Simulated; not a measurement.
SnO$_{2}$: geometry relaxation (part 1 of 2)

The run: geometry relaxation of SnO$_{2}$ (Pnnm, 6 atoms in the cell). Method and program: DFT r2SCAN, scalar-relativistic, plane waves, PAW, no spin polarisation.

The structure derives from a Materials Project entry. Figures and captions count atoms from 1; the log counts them from 0 in places.

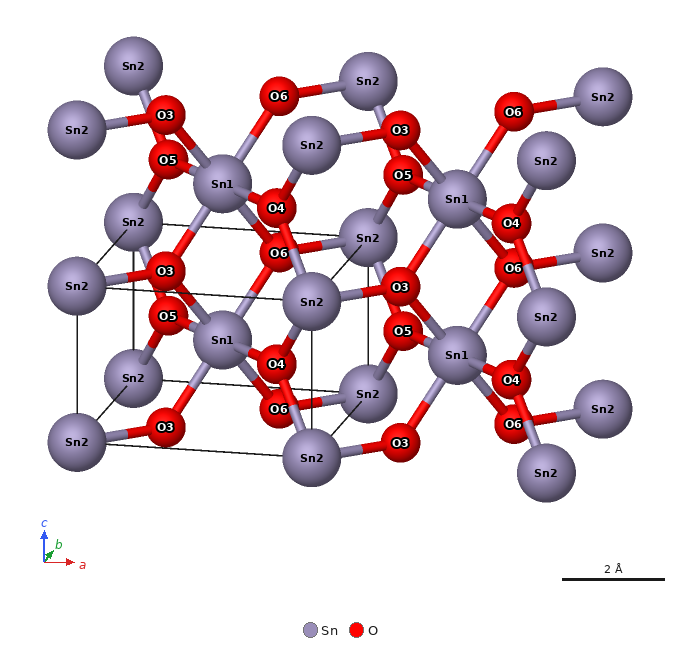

Figure 1. The input geometry (ball-and-stick view of the cell of the calculation, repeated 2 × 1 × 2, seen slightly off an axis; atoms are numbered from 1 in the order of the input). An atom can appear more than once, as a periodic image. Near neighbours in the periodic cell (some may lie outside the picture): Sn has 6 O at 2.06 to 2.07 Å; O has 3 Sn at 2.06 to 2.07 Å.

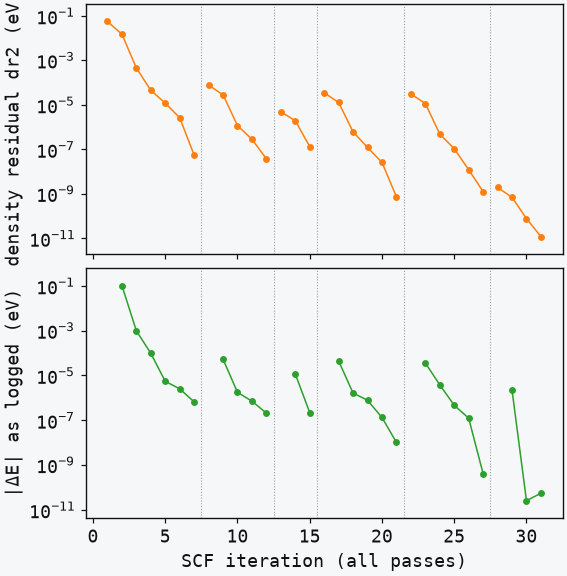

Figure 2. Convergence of the self-consistent field: density residual dr2 and size of the energy change against the SCF iteration. The dotted lines part the SCF passes of the relaxation: geometry steps, rejected trials and re-solves on a re-selected basis. The 6 passes take 3 to 7 iterations each, 31 in all.

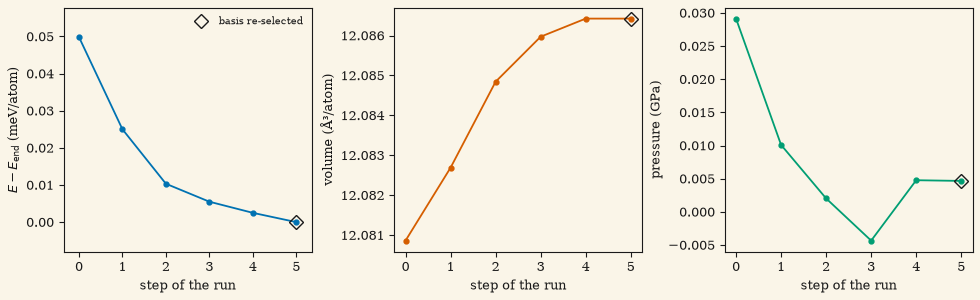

Figure 3. Progress of the relaxation, step by step (the first geometry is step 0 here and step 1 in the log). After 4 geometry steps the energy has fallen by next to nothing (0.0 meV per atom). Largest force component: 0.039 eV/Å at the start, 0.00025 eV/Å at the end. Pressure: 0.03 GPa at the start and 0.00 GPa at the end. The largest moves relative to the cell, 0.007 Å, are those of O3, O4, O5 and O6. Sn stays in place. The space group (tolerance 0.01 Å) goes from Pnnm (No. 58) to P4_2/mnm (No. 136). A last SCF at the same geometry on a re-selected plane-wave basis shifts the energy by next to nothing (0.0 meV per atom). (Atoms are counted from 1 in the order of the input.)

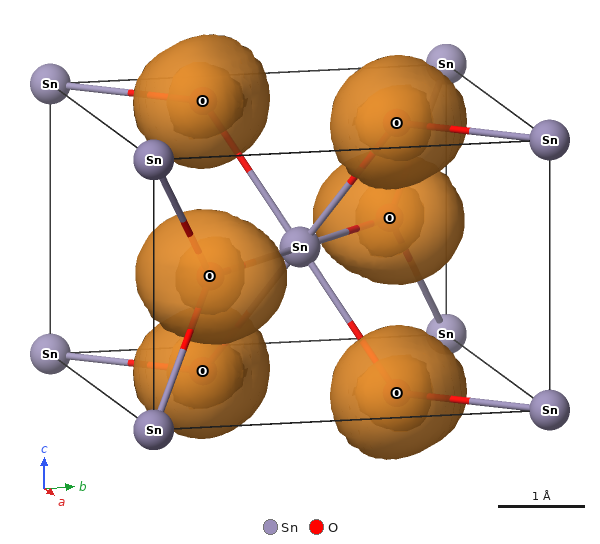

Figure 4. Isosurface of the electron localisation function at 0.75 (orange), seen slightly off an axis. Only the valence region is drawn (cores and ρ < 0.01 e/Å³ removed). Sticks mark near contacts. The outline is the cell set on symmetry axes. Values along some short contacts: Sn–O (2.06 Å): the ELF is about 0.25 at the midpoint. In a PAW calculation such maps are meaningful between the atoms, not at the nuclei.

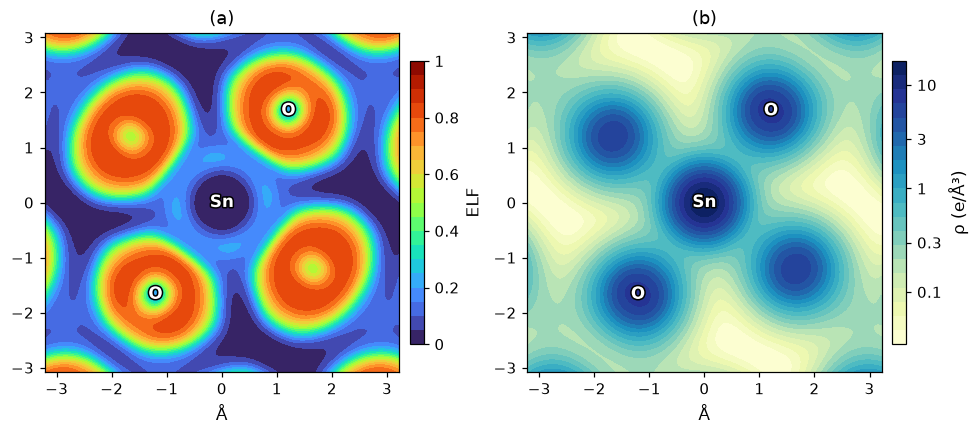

Figure 5. (a) electron localisation function; (b) valence electron density on the (111) plane of the conventional cell. Sn–O (2.06 Å): ρ at the midpoint is about 0.65 e/Å³; the ELF is about 0.25 at the midpoint. Away from the nuclei the density in this plane falls to 0.03 e/Å³ at its lowest.

The input and output of the run follow.

Input
```yaml
crystal:
  lattice:
    - [4.7587775842, 0.0, 0.0]
    - [0.0, 4.7593032812, 0.0]
    - [0.0, 0.0, 3.2004453061]
  atoms:
    - { symbol: Sn, position: [0.5, 0.5, 0.5] }
    - { symbol: Sn, position: [0.0, 0.0, 0.0] }
    - { symbol: O, position: [0.3045817902, 0.3065756179, 0.0] }
    - { symbol: O, position: [0.8045817902, 0.1934243821, 0.5] }
    - { symbol: O, position: [0.1954182098, 0.8065756179, 0.5] }
    - { symbol: O, position: [0.6954182098, 0.6934243821, 0.0] }
basis:
  ecutwfc: 500
kpoints:
  mp_grid: { grid: [6, 6, 8] }
hamiltonian:
  xc: r2scan
scf:
  occupations: { method: gaussian, width: 0.02 }
output:
  forces: true
  stress: true
  eigenvalues: true
  write_density: true
  write_potential: true
  elf: true
  volumetric_format: npy
relax:
  adjacent_minimum: "off"
  f_tol: 0.005
  max_steps: 80
  cell: { stress_tol: 0.05 }
```

Run as:
```bash
dft run input.yaml --threads 2 --pin off --max-ram 5120MiB --backend cpu --events-out ev --progress --plain --runs-dir out
```

Output
```
Engine: dft, x86_64-unknown-linux-gnu
Pseudopotentials: kind: paw
Pseudopotential: Sn, paw, valence charge 14, recommended cutoff 500 eV (meta_gga), Sn.paw
Pseudopotential: O, paw, valence charge 6, recommended cutoff 500 eV (meta_gga), O.paw
Functional definition: r2SCAN
  parameter k0 = 0.174
  parameter k1 = 0.065
  parameter a1 = 4.9479
  exchange = r2scan_x(k0 = k0, k1 = k1, a1 = a1)
  correlation = r2scan_c
Crystal: 6 atoms, lattice volume = 72.485 Å³
Basis set: ecut = 500 eV, 1867 PW (Γ), exchange–correlation on 144×144×96 points (64 copies of the dense FFT grid, shifted against one another)
Bands: 32, of which v1, the nominal top of the filled ones, is band 26 counted from 1 (25 counted from 0)
Symmetry: 8 space group operations
Space group: Pnnm (ITA 58), of the structure as read, at distance tolerance 4.2e-5 Å
k-points: 80 of 288
Non-local potential: Sn, projectors of the file, l = 0: 2, l = 1: 2, l = 2: 2, l = 3: 2
Non-local potential: O, projectors of the file, l = 0: 2, l = 1: 2, l = 2: 1
PAW form: soft (Blöchl's): semilocal exchange-correlation on the pseudo side does not see the compensation charge
PAW frozen core: Sn, regenerated for the run's functional (the file was generated under x = pbe(κ = 0.804, μ = 0.2195149727645171), c = pbe(β = 0.06672455060314922))
PAW frozen core: O, regenerated for the run's functional (the file was generated under x = pbe(κ = 0.804, μ = 0.2195149727645171), c = pbe(β = 0.06672455060314922))
PAW one-centre angular grid: Sn, 590 points (default); XC on 249 of its mesh's 2787 points in the sphere
PAW one-centre angular grid: O, 302 points (default); XC on 160 Gauss nodes
Initial density: superposition of atomic densities (neutral atoms: chi_scale 0, normalization atom), corrected by the library's trained network
Initial wavefunctions: pseudopotential atomic-orbital guess
Functional: x = r2scan, c = r2scan; τ floored in thin density (d = 2e-4 eV/Å³)
SCF iter   1: F=—  HF=-14352.325050 eV  |F-HF|=—  |Δ(HF+E_count)|=         —  Δρ=1.03e-2  dr2=5.57e-2  dr2_τ=2.69e-1  ethr=1.77e-3  ⟨swp⟩=6.3  Hψ=11250  notcnv=0  defer=1
preconditioner: auto → Resta (q_TF=auto, 2.581 Å⁻¹)  ε∞=3.3  [insulator: Δε(μ)=1.815 eV  Ē_g=20.822 eV  σ=0.020 eV  W_gap=1.00  n_scr=18 (ndim 8)  ℏωp=31.5 eV  f_vac=0.029  D(μ)=0.00/eV (n_scr^D=0)  ε∞_Penn≈3.3]
SCF iter   2: F=—  HF=-14352.428539 eV  |F-HF|=—  |Δ(HF+E_count)|=   1.03e-1  Δρ=6.12e-3  dr2=1.49e-2  dr2_τ=9.94e-4  ethr=1.07e-4  ⟨swp⟩=2.8  Hψ=4931  notcnv=0  defer=147
SCF iter   3: F=—  HF=-14352.427560 eV  |F-HF|=—  |Δ(HF+E_count)|=   9.79e-4  Δρ=8.13e-4  dr2=4.53e-4  dr2_τ=1.01e-4  ethr=2.87e-5  ⟨swp⟩=2.0  Hψ=2746  notcnv=0  defer=147
SCF iter   4: F=—  HF=-14352.427657 eV  |F-HF|=—  |Δ(HF+E_count)|=   9.70e-5  Δρ=2.93e-4  dr2=4.47e-5  dr2_τ=4.67e-6  ethr=8.72e-7  ⟨swp⟩=2.1  Hψ=3659  notcnv=0  defer=147
SCF iter   5: F=—  HF=-14352.427663 eV  |F-HF|=—  |Δ(HF+E_count)|=   5.42e-6  Δρ=1.18e-4  dr2=1.19e-5  dr2_τ=6.96e-7  ethr=8.60e-8  ⟨swp⟩=2.0  Hψ=3640  notcnv=0  defer=147
SCF iter   6: F=—  HF=-14352.427660 eV  |F-HF|=—  |Δ(HF+E_count)|=   2.52e-6  Δρ=5.82e-5  dr2=2.62e-6  dr2_τ=7.60e-8  ethr=2.28e-8  ⟨swp⟩=2.0  Hψ=4324  notcnv=0  defer=147
SCF iter   7: F=-14352.427660 eV  HF=-14352.427660 eV  |F-HF|=3.16e-8  |Δ(HF+E_count)|=   6.55e-7  Δρ=8.88e-6  dr2=5.49e-8  dr2_τ=2.53e-9  ethr=1.92e-10  ⟨swp⟩=12.9  Hψ=20010  notcnv=0
SCF 1 converged in 7 iterations: F = -14352.427660 eV  dr2 = 5.49e-8
  greatest PAW one-centre occupation: 0.996 electrons in one spin orbital (limit 2), on the Sn atom at site 1 (counted from 0), in its partial waves of l = 2
relax step   1: F+E_penalty+E_count = -14352.42765962 eV  Δ(F+E_penalty+E_count) = +0.000e0 eV  max|allowed force component| = 3.919e-2 eV/Å  Δτ_max = 0.0000 Å  P = +0.029 GPa  Ω = 72.485 Å³  (7 SCF iters, dr2 threshold 1.00e-7 eV, accepted)
Crystal: 6 atoms, lattice volume = 72.496 Å³
Basis set: ecut = 500 eV, 1859 PW (Γ), exchange–correlation on 144×144×96 points (64 copies of the dense FFT grid, shifted against one another)
Initial density: handed on by an earlier stage of this run
Initial wavefunctions: those handed on with the density
iter 1 solved again at ethr=1.35e-7 eV; its pass at ethr=3.10e-3 eV (dr2=7.02e-5 eV) is discarded
SCF iter   1: F=—  HF=-14352.427757 eV  |F-HF|=—  |Δ(HF+E_count)|=         —  Δρ=5.12e-4  dr2=7.63e-5  dr2_τ=1.46e-3  ethr=1.35e-7  ⟨swp⟩=2.9  Hψ=12999  notcnv=0
preconditioner: auto → Resta (q_TF=auto, 2.581 Å⁻¹)  ε∞=3.3  [insulator: Δε(μ)=1.766 eV  Ē_g=20.784 eV  σ=0.020 eV  W_gap=1.00  n_scr=18 (ndim 8)  ℏωp=31.4 eV  f_vac=0.030  D(μ)=0.00/eV (n_scr^D=0)  ε∞_Penn≈3.3]
SCF iter   2: F=—  HF=-14352.427810 eV  |F-HF|=—  |Δ(HF+E_count)|=   5.28e-5  Δρ=2.78e-4  dr2=2.82e-5  dr2_τ=1.71e-6  ethr=1.35e-7  ⟨swp⟩=2.0  Hψ=3840  notcnv=0
SCF iter   3: F=—  HF=-14352.427808 eV  |F-HF|=—  |Δ(HF+E_count)|=   1.75e-6  Δρ=6.26e-5  dr2=1.16e-6  dr2_τ=3.07e-7  ethr=5.42e-8  ⟨swp⟩=2.0  Hψ=3658  notcnv=0
SCF iter   4: F=—  HF=-14352.427809 eV  |F-HF|=—  |Δ(HF+E_count)|=   7.08e-7  Δρ=3.14e-5  dr2=2.82e-7  dr2_τ=3.14e-8  ethr=2.23e-9  ⟨swp⟩=2.0  Hψ=3419  notcnv=0
SCF iter   5: F=-14352.427809 eV  HF=-14352.427809 eV  |F-HF|=2.58e-8  |Δ(HF+E_count)|=   2.06e-7  Δρ=9.15e-6  dr2=3.73e-8  dr2_τ=6.13e-9  ethr=1.85e-10  ⟨swp⟩=10.4  Hψ=18488  notcnv=0
SCF 2 converged in 5 iterations: F = -14352.427809 eV  dr2 = 3.73e-8
  greatest PAW one-centre occupation: 0.996 electrons in one spin orbital (limit 2), on the Sn atom at site 0 (counted from 0), in its partial waves of l = 2
relax step   2: F+E_penalty+E_count = -14352.42780926 eV  Δ(F+E_penalty+E_count) = -1.496e-4 eV  max|allowed force component| = 4.639e-3 eV/Å  Δτ_max = 0.0029 Å  P = +0.010 GPa  Ω = 72.496 Å³  energy of the carried Pulay correction = -5.474e-6 eV  (5 SCF iters, dr2 threshold 9.60e-8 eV, accepted)
Crystal: 6 atoms, lattice volume = 72.509 Å³
iter 1 solved again at ethr=7.17e-9 eV; its pass at ethr=3.10e-3 eV (dr2=3.73e-6 eV) is discarded
SCF iter   1: F=—  HF=-14352.427885 eV  |F-HF|=—  |Δ(HF+E_count)|=         —  Δρ=1.29e-4  dr2=4.81e-6  dr2_τ=5.91e-5  ethr=7.17e-9  ⟨swp⟩=3.0  Hψ=13701  notcnv=0
preconditioner: auto → Resta (q_TF=auto, 2.581 Å⁻¹)  ε∞=3.3  [insulator: Δε(μ)=1.768 eV  Ē_g=20.786 eV  σ=0.020 eV  W_gap=1.00  n_scr=18 (ndim 8)  ℏωp=31.4 eV  f_vac=0.030  D(μ)=0.00/eV (n_scr^D=0)  ε∞_Penn≈3.3]
SCF iter   2: F=—  HF=-14352.427897 eV  |F-HF|=—  |Δ(HF+E_count)|=   1.16e-5  Δρ=7.28e-5  dr2=1.94e-6  dr2_τ=9.00e-8  ethr=7.17e-9  ⟨swp⟩=2.0  Hψ=4060  notcnv=0
SCF iter   3: F=-14352.427897 eV  HF=-14352.427897 eV  |F-HF|=1.55e-8  |Δ(HF+E_count)|=   2.17e-7  Δρ=1.94e-5  dr2=1.31e-7  dr2_τ=2.94e-8  ethr=2.95e-10  ⟨swp⟩=7.5  Hψ=18112  notcnv=0
SCF 3 converged in 3 iterations: F = -14352.427897 eV  dr2 = 1.31e-7
relax step   3: F+E_penalty+E_count = -14352.42789734 eV  Δ(F+E_penalty+E_count) = -8.808e-5 eV  max|allowed force component| = 6.075e-3 eV/Å  Δτ_max = 0.0005 Å  P = +0.002 GPa  Ω = 72.509 Å³  energy of the carried Pulay correction = -1.193e-5 eV  (3 SCF iters, dr2 threshold 1.53e-7 eV, accepted)
Crystal: 6 atoms, lattice volume = 72.516 Å³
iter 1 solved again at ethr=6.37e-8 eV; its pass at ethr=3.10e-3 eV (dr2=3.31e-5 eV) is discarded
```

Cost: a run of the r2SCAN cell relaxation behind this (6 atoms in its input) took 84 s on 2 threads of Intel Xeon at 2.7 GHz, with a peak memory of 0.65 GiB. The host was shared, so the time is rough. The program was a development build.
